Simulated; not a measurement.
System: FeNi.

The calculation's input:

```
crystal:
  lattice:
    - [2.533, 0.0, 0.0]
    - [0.0, 2.533, 0.0]
    - [0.0, 0.0, 3.582]
  atoms:
    - { symbol: Fe, position: [0.0, 0.0, 0.0], spin: 3.0 }
    - { symbol: Ni, position: [0.5, 0.5, 0.5], spin: 1.5 }
magnetization:
  spin_polarized: true
kpoints:
  mp_grid: { grid: [12, 12, 12] }
scf:
  occupations: { method: fermi_dirac, width: 0.08 }
  lower_state_search: "off"
hamiltonian:
  xc: pbe
  pseudopotentials: { kind: paw }
output:
  forces: true
  stress: true
  eigenvalues: true
  write_density: true
  write_potential: true
  elf: true
  volumetric_format: npy
```

Run with:

```sh
dft run input.yaml --threads 2 --pin off --max-ram 5120MiB --backend cpu --events-out ev --progress --plain --runs-dir out
```

Below, planes, directions and counts refer to the conventional cell (a = 2.53 Å, b = 2.53 Å, c = 3.58 Å, α = 90.00°, β = 90.00°, γ = 90.00°).

Space group P4/mmm; computed pressure about −2 GPa in this cell; spin-polarised.

Method: DFT, PBE, PAW with the program's default frozen-core files, scalar-relativistic.

Predict the valence pseudo-density, electron localisation function and spin density between the atoms.

Fe–Ni (2.53 Å): ρ at the midpoint is about 0.31 e/Å³; the ELF is about 0.25 at the midpoint: no shared electron pair shows on this line.
Fe–Fe (2.53 Å): ρ at the midpoint is about 0.32 e/Å³; the ELF is about 0.25 at the midpoint (no shared electron pair shows on this line).
Ni–Ni (2.53 Å): ρ is about 0.33 e/Å³ halfway; the ELF is about 0.25 at the midpoint (no shared electron pair shows on this line).
The largest spin moments sit on Fe: +2.7 μB; Ni: +0.7 μB in one cell of 2 atoms: parallel moments (a ferromagnetic arrangement) in this solution. The cell of the calculation (2 atoms) carries 3.3 μB of net spin moment.

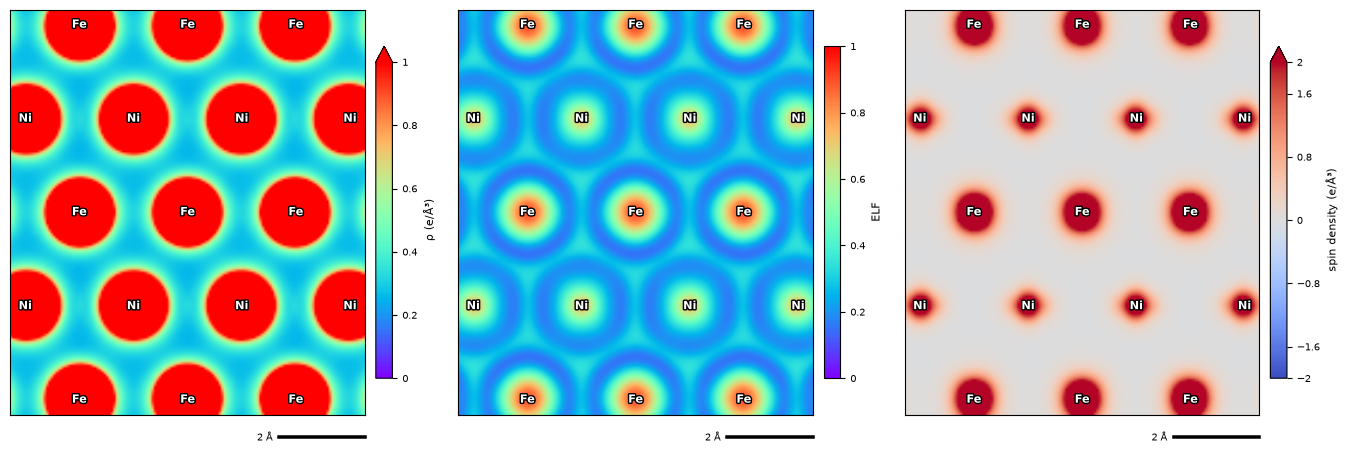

Computed valence pseudo-density, electron localisation function and spin density on the (101) plane of the conventional cell, in this order. 

The density is the valence pseudo-density of a PAW calculation; it isn't the true density close to the nuclei.

Cost: the run behind this (2 atoms in its input) took 13 s of wall time on 2 threads of Arm Neoverse V1, with a peak memory of 0.43 GiB. The host was shared with other jobs. The program was a development build.
